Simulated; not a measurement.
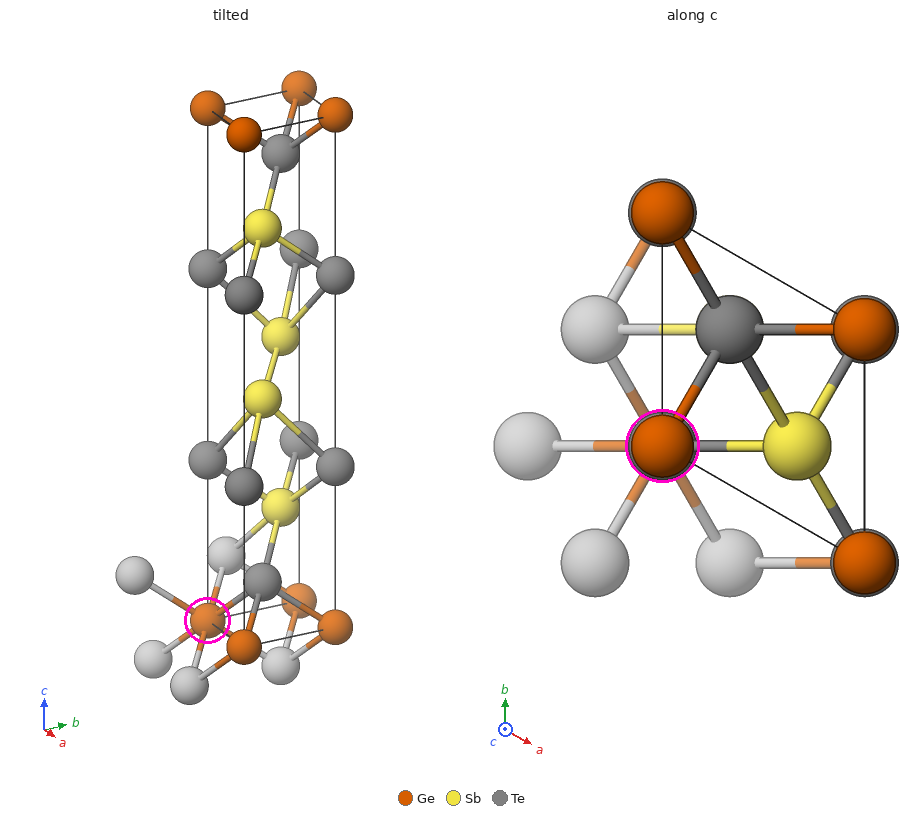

Ball-and-stick representation of a periodic structure, projected slightly off an axis and along the c axis. One conventional unit cell is outlined, and atoms on its boundary appear in each equivalent place. The neighbours of the ringed atom that lie outside the box are added in fainter colours.

The lattice constants are a = 3.925 Å, b = 3.925 Å, c = 15.646 Å, α = 90.00°, β = 90.00°, γ = 120.00°.

Sticks mark Ge–Te up to 3.35 Å, Sb–Sb up to 2.95 Å, Sb–Te up to 3.60 Å (cut-off distances).

Formula?

GeSb₄Te₄. The cell holds 1 Ge, 4 Sb, 4 Te, counting shared atoms by their share.

What element is marked by the ring, and how is it coordinated?

It is the only germanium atom in the cell, bonded to six Te in an octahedral arrangement at about 2.7 Å.

Name the space group.

P-3m1 (No. 164), with Ge on 1a, Sb on 2d, Sb on 2d, Te on 2d and Te on 2c.

What kind of network do the bonds form?

The bonds build a three-dimensional framework.

The structure comes from a structure listed in the Materials Project. The cell was then strained or its atoms displaced on purpose. It went into a calculation with the program.

At this level of theory the run's own cell isn't at rest (compressed, at 24 GPa and force components up to 1.9 eV/Å), so its distances can differ from those at equilibrium, the more so the softer the solid.

The PBEsol single point behind this (9 atoms in its input) took 37 s of wall time on 2 threads of Arm Neoverse V1, with a peak memory of 1.1 GiB. Launch command: `dft run input.yaml --threads 2 --pin off --max-ram 5120MiB --backend cpu --events-out ev --progress --plain --runs-dir out`. The host was shared, so the time is rough. The program was a development build.
